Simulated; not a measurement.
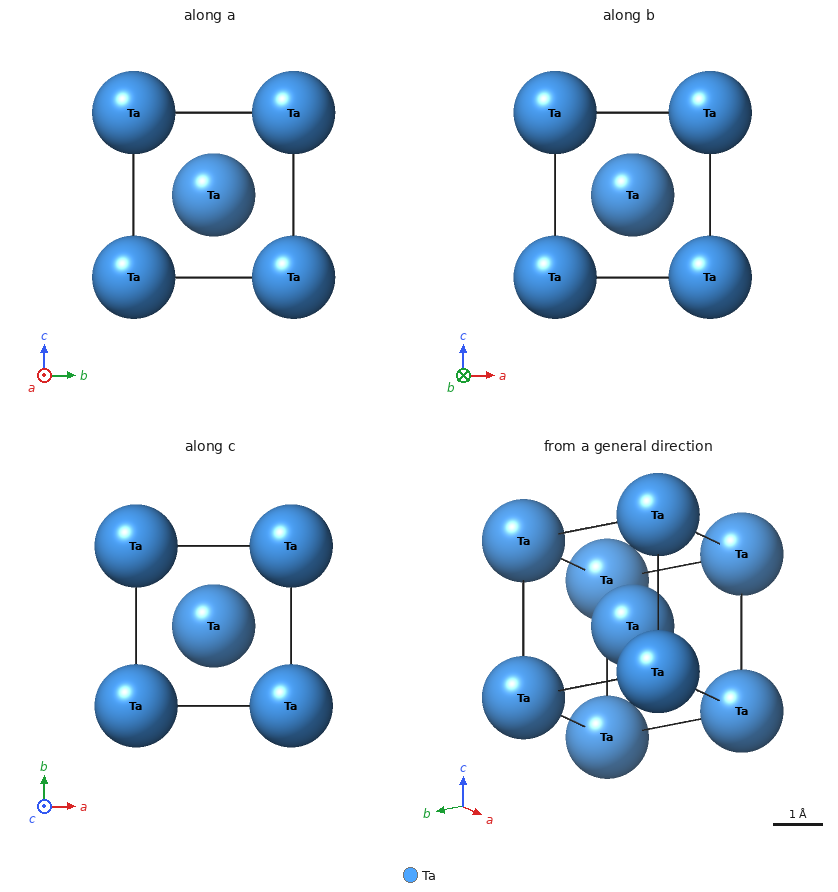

The image is a spheres-only drawing of a crystal, viewed along the a axis, along the b axis, along the c axis and from a general direction. The edges of the conventional unit cell are marked.

Size of the cell: a = 3.20 Å, b = 3.30 Å, c = 3.40 Å, α = 90.00°, β = 90.00°, γ = 90.00°.

Q: How many atoms are there in one cell?

A: 2 (tantalum), counting shared atoms by their share.

Q: Which Bravais lattice does it have?

A: Body-centred orthorhombic.

Q: Space group?

A: Immm (No. 71), with Ta on 2a.

The model was built from a structure as deposited in the Crystallography Open Database. The cell was then strained or its atoms displaced on purpose. The program was used for an electronic-structure calculation on it.

The PBEsol single point behind this took 11 s of wall time on one thread of Arm Neoverse V2, with a peak memory of 0.5 GiB. The host was shared, so the time is rough. The program was a development build.
